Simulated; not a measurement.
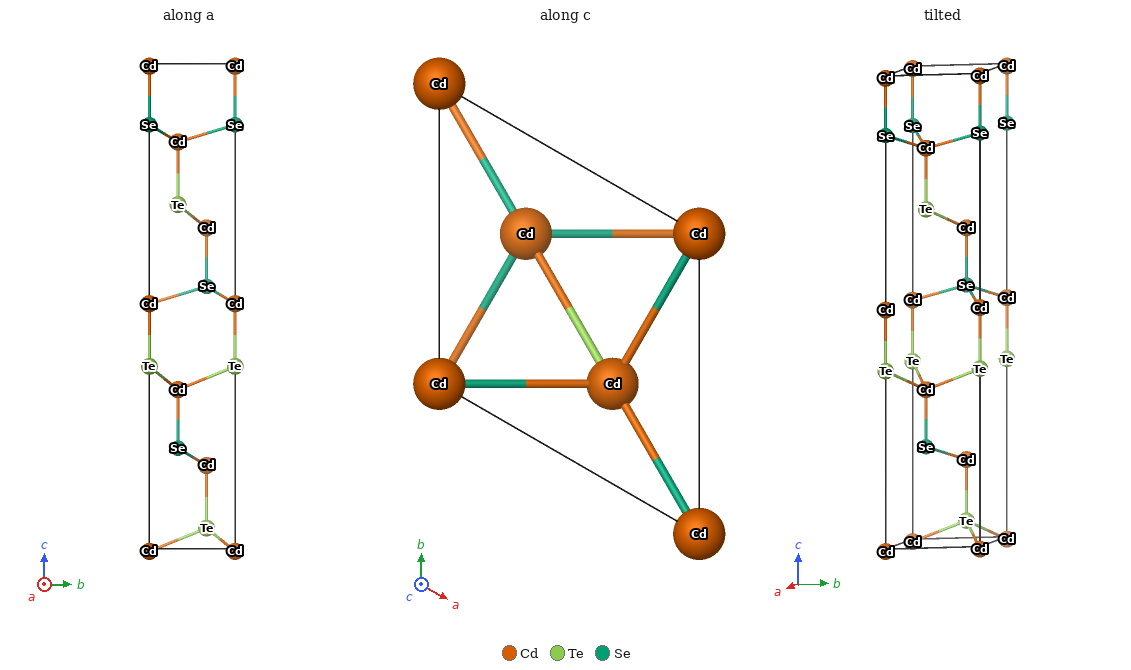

A ball-and-stick rendering, viewed along the a axis, along the c axis and slightly off an axis. The frame is the conventional unit cell; atoms at its boundary are shown with their periodic copies.

Question: Determine the stoichiometry.

Answer: Cd2TeSe. The cell holds 6 Cd, 3 Te, 3 Se, counting shared atoms by their share.

Question: State the lattice type.

Answer: Rhombohedral (trigonal R) lattice; the crystal system is trigonal.

Question: What space-group symmetry does the structure have?

Answer: R3m (No. 160), with Cd on 3a, Cd on 3a, Te on 3a and Se on 3a.

Question: How many neighbours does Se have, and of what kind?

Answer: Each Se has four Cd in a tetrahedral arrangement.

Question: What lies around Te?

Answer: Four Cd in a tetrahedral arrangement.

Question: How is the structure connected?

Answer: The bonds build a three-dimensional framework.

The structure was taken from a structure listed in the Materials Project. Earlier steps of the study may have refined or changed the cell and positions. It went into a calculation with the program.

Time and hardware: the HSE06 single point behind this (4 atoms in its input) needed 6.8 min of wall time on 2 threads of Arm Neoverse N1, with a peak memory of 1.5 GiB. Command: `dft run input.yaml --threads 2 --pin off --max-ram 2211MiB --backend cpu --events-out ev --progress --plain --runs-dir out`. The host was shared with other jobs. The program was a development build.
